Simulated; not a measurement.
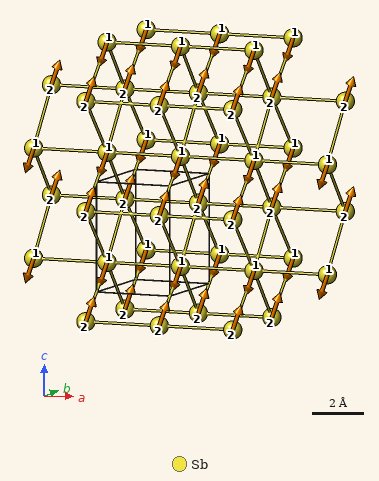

A relaxation of a crystal of Sb (set up in P2_1/m). The starting structure is drawn; orange arrows show the displacements (the part carried along by the change of the cell is left out), 10 times their true length.

The picture is a ball-and-stick view of the cell of the calculation, repeated 2 × 1 × 2 with one cell outlined, seen slightly off an axis.

The run lets cell and atoms move.

All numbers below come from an electronic-structure code, Kohn-Sham DFT of a periodic cell, HSE03, built-in PAW.

The input:
```yaml
crystal:
  lattice:
    - [3.122402, 0.0, 0.0]
    - [0.0, 4.347518, 0.0]
    - [-0.038915, 0.0, 4.405852]
  atoms:
    - { symbol: Sb, position: [0.011389, 0.25, 0.241166] }
    - { symbol: Sb, position: [0.988611, 0.75, 0.758834] }
hamiltonian:
  xc: { exchange: pbe, correlation: pbe, exx: { coeff: 0.25, omega: 0.3 } }
  pseudopotentials: { kind: paw }
kpoints:
  mp_grid: { grid: [5, 3, 3] }
scf:
  occupations: { method: fermi_dirac, width: 0.05 }
output:
  forces: true
  stress: true
  eigenvalues: true
relax:
  f_tol: 0.01
  max_steps: 40
  cell: { stress_tol: 0.05 }
```

Question: What happened in the run?

Answer: Over 6 accepted moves (7 points after the start) the energy falls by 27.2 meV per atom. Largest force component: 0.17 eV/Å at the start, 0.0015 eV/Å at the end. Pressure: −0.29 GPa at the start and −0.01 GPa at the end. At 1 point the geometry stayed and the basis and grid were re-selected for the new cell (energy shift of 0.1 meV per atom at most each time). The largest moves relative to the cell, 0.11 Å, are those of Sb1 and Sb2. Sb1 goes along [−1 0 −2]. The drawn cell changes as follows: a 3.122 → 3.187 Å (+2.1 %), b 4.348 → 4.314 Å (−0.8 %), c 4.406 → 4.449 Å (+1.0 %), β 90.5° → 90.0°; the volume changes by +2.3 %. Among the contacts that change: Sb1–Sb2 3.152 → 3.310 Å, Sb1–Sb2 (another image) 3.040 → 2.900 Å, Sb1–Sb1 3.122 → 3.187 Å. Among the angles between lasting bonds that change: Sb2–Sb1–Sb2 87.2° → 81.3°, Sb2–Sb1–Sb2 91.3° → 96.1°, Sb2–Sb1–Sb2 176.7° → 172.6°. The space group (tolerance 0.01 Å) goes from P2_1/m (No. 11) to Pmma (No. 51). Cost: 48 s on 1 × NVIDIA H100 80GB HBM3 with 2 threads of AMD EPYC 7R13 Processor (Zen 3), with other jobs on the host, peak memory 1.8 GiB.

Limits of the set-up: the k-point mesh may be coarse for a cell with partly filled bands.
